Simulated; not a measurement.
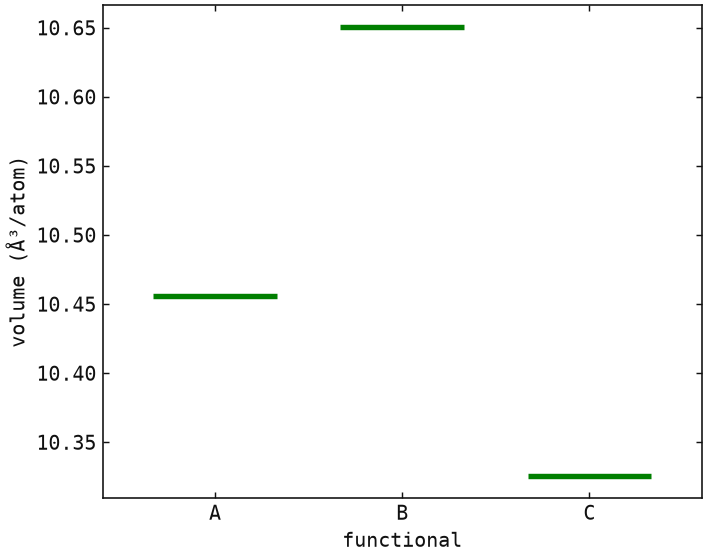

The figure shows the volume by functional for TiO₂, space group P4_2/mnm (No. 136). The labels are replaced by letters. In alphabetical order the cases are: PBE; PBE+D3(BJ); PBEsol.

Cell as given: a = 4.592 Å, b = 4.592 Å, c = 2.957 Å, α = 90.00°, β = 90.00°, γ = 90.00°; 6 atoms.

Computed with an electronic-structure code: volume and cell lengths of one structure relaxed by several density functionals; plane waves with PAW datasets, Γ-centred k mesh. All runs: no spin polarisation.

occupations Gaussian; smearing width 0.02 eV.

The space group named is that of the starting cell.

### Which letter stands for which functional?

A: PBE+D3(BJ) (10.5 Å³/atom); B: PBE (10.7 Å³/atom); C: PBEsol (10.3 Å³/atom).

Run times: 3 of the runs behind this (inputs of 6 atoms) took 29 to 44 s of wall time each, on 1 to 2 threads of Arm Neoverse V1 or Arm Neoverse V2. The hosts were shared, and the program was a development build.
